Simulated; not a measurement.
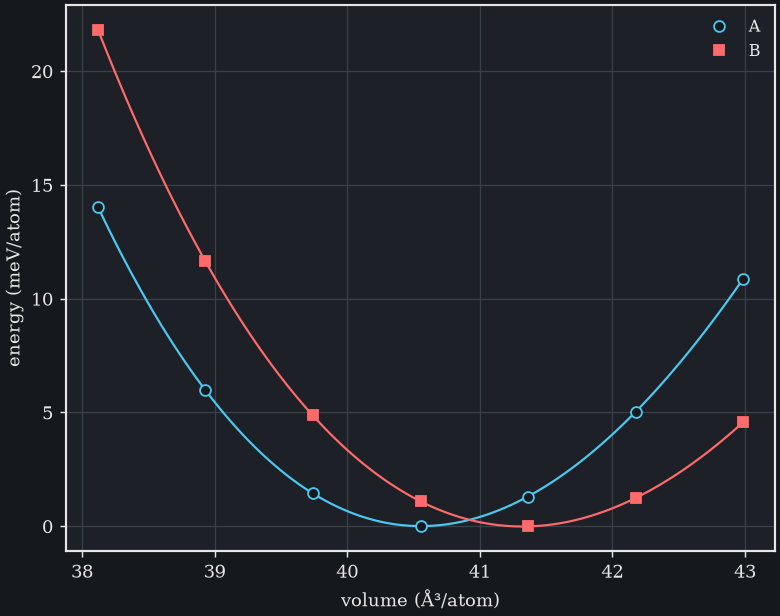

The figure compares two calculations of the energy against volume, each curve from its own zero. The first is for I, space group Fmmm (No. 69).

The cell holds 1 atom.

Calculation: plane-wave DFT, no spin polarisation; energies at scaled volumes of the given cell, shape and fractions fixed, counted from the fit's minimum, third-order Birch-Murnaghan fit. Level: r2SCAN.

```
       setting        value
        k mesh        9×9×9
   occupations  Fermi–Dirac
smearing width      0.05 eV
    potentials   built-in PAW
   wave cutoff       500 eV
density cutoff      2000 eV
```

In the second, the level changes from r2SCAN to PBE. The second calculation uses wave cutoff 420.0 eV.

> Which of A and B is the second calculation, and what did the change do?

B. The equilibrium volume rises from 40.55 to 41.32 Å³/atom (+1.9 %) and the bulk modulus falls from 27.0 to 23.8 GPa (−12 %).

For both, limits of the calculation: the atomic fractions, and in a volume scan the shape, are frozen while scaling, which makes layered, chain and framework solids too stiff.

V0 and the bulk modulus come from third-order Birch–Murnaghan fits.

Wall-clock times: PBE single point (7 runs), 1.4 to 2.1 s each; r2SCAN single point (7 runs), 3.7 to 4.8 s each; PBE equation of state, 12 s; r2SCAN equation of state, 29 s. They ran on 2 threads of AMD EPYC 7B13 (Zen 3). The times give a sense of scale, and aren't a controlled comparison. The hosts were shared with other jobs. The program was a development build.
